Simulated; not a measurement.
# Ir: geometry relaxation (part 2 of 2)

The same run, continued: Ir (P6₃/mmc, 2 atoms in the cell); DFT PBEsol, scalar-relativistic, plane waves, PAW, no spin polarisation; cutoff 420 eV, 18×18×10 k-mesh, Gaussian smearing of 0.1 eV. The structure derives from a Materials Project entry.

Geometry of the input (Å; fractional positions):
```
2.7147  0.0000  0.0000
-1.3573  2.3510  0.0000
0.0000  0.0000  4.4174
Ir 0.6667  0.3333  0.7500
Ir 0.3333  0.6667  0.2500
```

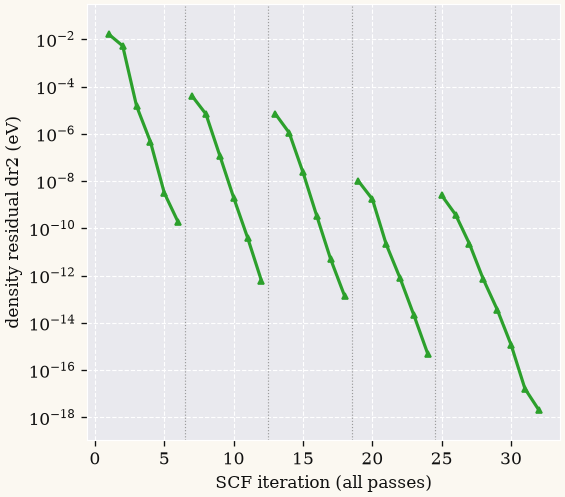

Fig. 1: Convergence of the self-consistent field: density residual dr2 against the SCF iteration. The dotted lines part the SCF passes of the relaxation: geometry steps, rejected trials and re-solves on a re-selected basis. The 5 passes take 6 to 8 iterations each, 32 in all.

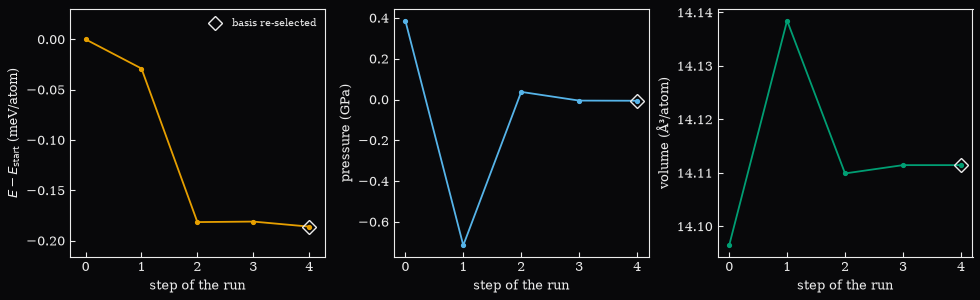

Fig. 2: Progress of the relaxation, step by step (the first geometry is step 0 here and step 1 in the log). The atoms keep their places relative to the cell (all moves are under 0.005 Å). After 3 geometry steps the energy has fallen by 0.2 meV per atom. All forces vanish by symmetry, so only the cell relaxes. The pressure goes from 0.39 to −0.01 GPa. A last SCF at the same geometry on a re-selected plane-wave basis shifts the energy by next to nothing (0.0 meV per atom).

```
basis re-selected at this cell: Δ(F+E_penalty+E_count) = -1.056e-5 eV, ΔP = -0.001 GPa vs the last step (what re-selecting the basis moved, of the pressure what is left beyond the Pulay correction that the steps carried, after the strain that the cell walked since its last selection, with what the two solves' SCF thresholds leave and, on support functions, any second-order correction that the steps lacked; it is no measure of the basis error at this ecutwfc). This SCF's stress stands 7.95e-3 GPa from its target on what of the cell is left free (relax.cell.stress_tol is 5.00e-2 GPa) and its largest allowed force component is 1.06e-16 eV/Å (relax.f_tol is 5.00e-3 eV/Å): within both
SCF converged after 8 iterations
Free energy (F): -23597.920511 eV
Harris-Foulkes:  -23597.920511 eV  (|F-HF|=3.64e-12)
Internal energy: -23597.910569 eV  (E = F + TS)
E sigma→0 (E₀):  -23597.915540 eV
Entropy (-TS):   -0.009942 eV (-4.971 meV/atom)
Fermi energy:    25.868759 eV
--- Per-component energies (eV) ---
  E_band       = -167.959483
  E_kinetic    = 1246.931247
  E_local      = -2127.501197  (includes V_loc(G=0)·N_el)
  E_nonlocal   = 151.646683
  E_hartree    = 814.824817
  E_xc         = -533.207844
  E_vxc        = -599.666952  (∫ρ·V_xc dr)
  E_paw        = -18177.466832  (= ΣΔE_a)
  E_vpaw       = -469.019000  (= ΣTr[D̂ρ^β])
  E_aug_tail   = 0.000103  (compensation charges beyond the density's cutoff)
  E_ewald      = -4973.668115
  E_core_change = 0.530570  (= ΣΔE_core)
  E_smearing   = -0.009942  (= −TS)
  E_closure    = 0.000000  (closes the sum)
  Σ components = -23597.920511   (vs F -23597.920511, Δ=0.00e0)
--- Forces (eV/Å), atoms counted from 1 ---
  atom   1  Ir     0.00000000    -0.00000000     0.00000000
  atom   2  Ir    -0.00000000     0.00000000    -0.00000000
  max |Σ_I F_I| component: 2.78e-17 eV/Å
--- Stress (GPa, compression-positive) ---
       -0.005178      -0.000000      -0.000000
       -0.000000      -0.005178      -0.000000
       -0.000000      -0.000000      -0.007947
  P = ⅓ Tr σ = -0.0061 GPa (-0.061 kbar)
--- Band table (eV; the first three rows and the last of 222) ---
  k-point 0: bands = ["-67.1488", "-67.0796", "-24.4190", "-23.7107", "-23.7107", "-23.6044", "-23.5932", "-23.5932", "14.5266", "17.5900", "21.8687", "21.9664", "21.9664", "22.6353", "22.6353", "23.4472", "23.4472", "24.9695", "26.1395", "26.1395", "32.9434"]
  k-point 1: bands = ["-67.1471", "-67.0813", "-24.3999", "-23.7078", "-23.7078", "-23.6252", "-23.5961", "-23.5961", "14.6410", "17.5980", "21.8142", "21.9123", "21.9123", "22.5746", "22.5746", "23.5916", "23.5916", "24.5421", "26.1385", "26.1385", "33.5338"]
  k-point 2: bands = ["-67.1422", "-67.0862", "-24.3442", "-23.6995", "-23.6995", "-23.6853", "-23.6045", "-23.6045", "14.9746", "17.6012", "21.6673", "21.8115", "21.8115", "22.4148", "22.4148", "23.5710", "23.9544", "23.9544", "26.1090", "26.1090", "35.0034"]
  k-point 221: bands = ["-67.0659", "-67.0659", "-24.2421", "-24.2421", "-24.0685", "-24.0685", "-23.7515", "-23.7515", "19.4639", "19.4639", "20.3205", "20.3205", "21.6440", "21.6440", "23.4165", "23.4165", "26.1662", "26.1662", "33.0109", "33.0109", "33.6691"]
--- Relaxed structure (4 steps of the walk, 4 accepted, 1 SCFs on fresh bases) ---
  F+E_penalty+E_count = -23597.92051123 eV   max|allowed force component| = 1.064e-16 eV/Å   (the final SCF, on the basis selected at the relaxed cell)
  cell:  # Å, volume = 28.2229 Å³
    - [2.7190554922461474, -2.891392150913191e-11, 3.578824509725984e-33]
    - [-1.3595277460980337, 2.3547711305992225, -2.334898372464214e-33]
    - [5.823529866766457e-33, -1.0249412565508965e-33, 4.407933048929751]
  atoms:
    - { symbol: Ir, position: [0.6666666666666666, 0.33333333333333326, 0.7500000000000001] }
    - { symbol: Ir, position: [0.33333333333333326, 0.6666666666666665, 0.25] }
```

**Trajectory as extended XYZ (Å, eV, eV/Å), 5 frames, from step=1 to step=5**
```
2
Lattice="2.7147 0.0000 0.0000 -1.3573 2.3510 0.0000 0.0000 0.0000 4.4174" Properties=species:S:1:pos:R:3:forces:R:3 step=1 energy=-23597.92014 pressure_GPa=0.39
Ir    1.3573    0.7837    3.3131    0.0000   0.0000   0.0000
Ir    0.0000    1.5673    1.1044    0.0000   0.0000   0.0000
2
Lattice="2.7232 0.0000 0.0000 -1.3616 2.3583 0.0000 0.0000 0.0000 4.4031" Properties=species:S:1:pos:R:3:forces:R:3 step=2 energy=-23597.92020 pressure_GPa=-0.71
Ir    1.3616    0.7861    3.3023    0.0000   0.0000   0.0000
Ir    0.0000    1.5722    1.1008    0.0000   0.0000   0.0000
2
Lattice="2.7190 0.0000 0.0000 -1.3595 2.3547 0.0000 0.0000 0.0000 4.4075" Properties=species:S:1:pos:R:3:forces:R:3 step=3 energy=-23597.92050 pressure_GPa=0.04
Ir    1.3595    0.7849    3.3056    0.0000   0.0000   0.0000
Ir    0.0000    1.5698    1.1019    0.0000   0.0000   0.0000
2
Lattice="2.7191 0.0000 0.0000 -1.3595 2.3548 0.0000 0.0000 0.0000 4.4079" Properties=species:S:1:pos:R:3:forces:R:3 step=4 energy=-23597.92050 pressure_GPa=-0.01
Ir    1.3595    0.7849    3.3060    0.0000   0.0000   0.0000
Ir    0.0000    1.5698    1.1020    0.0000   0.0000   0.0000
2
Lattice="2.7191 0.0000 0.0000 -1.3595 2.3548 0.0000 0.0000 0.0000 4.4079" Properties=species:S:1:pos:R:3:forces:R:3 step=5 energy=-23597.92051 pressure_GPa=-0.01
Ir    1.3595    0.7849    3.3060    0.0000   0.0000   0.0000
Ir    0.0000    1.5698    1.1020    0.0000   0.0000   0.0000
```

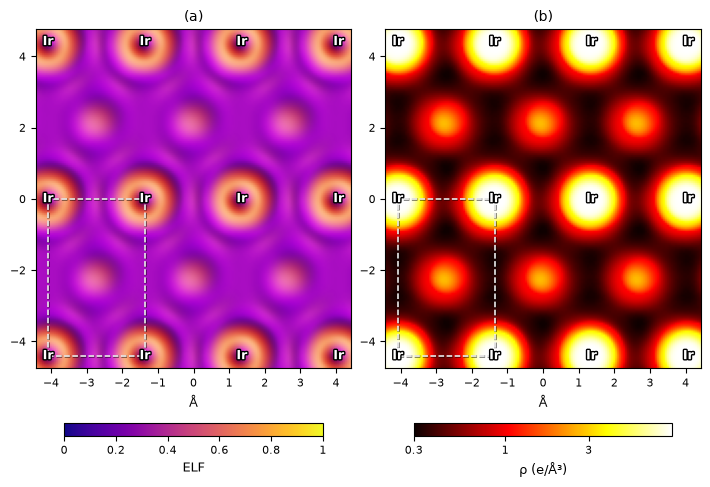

Fig. 3: (a) ELF; (b) valence pseudo-density on the (100) plane of the conventional cell. The section cuts through Ir sites. Ir–Ir (2.72 Å): the density is about 0.45 e/Å³ at the midpoint; the ELF is about 0.35 at the midpoint, as expected for metallic bonding. Away from the nuclei the density in this plane falls to 0.3 e/Å³ at its lowest. The strong features right at Ir lie inside the PAW spheres (semicore, d or f shells) and say nothing about bonding. The plotted fields are those of the smooth pseudo-waves, so they aren't physical inside the PAW spheres.

**Results in brief**

```tsv
quantity	value
outcome	converged
space group (tolerance 0.01 Å)	P6₃/mmc (194)
electrons treated	34
free energy	−23597.9205 eV
Fermi energy	25.869 eV
gap on the k-point mesh	none (metallic)
pressure	−0.01 GPa
final volume	28.22 Å³
largest force (length of the vector) at the end	under 0.001 eV/Å
final cell	a = 2.719 Å, b = 2.719 Å, c = 4.408 Å, α = 90.00°, β = 90.00°, γ = 120.00°
hardware	1 thread of Intel Xeon @ 2.50GHz (Skylake/Cascade Lake), 189 GiB of memory available, shared host
wall time	65 s
peak memory	0.43 GiB
```

**Notes**

Spin–orbit coupling is left out, which matters for Ir.
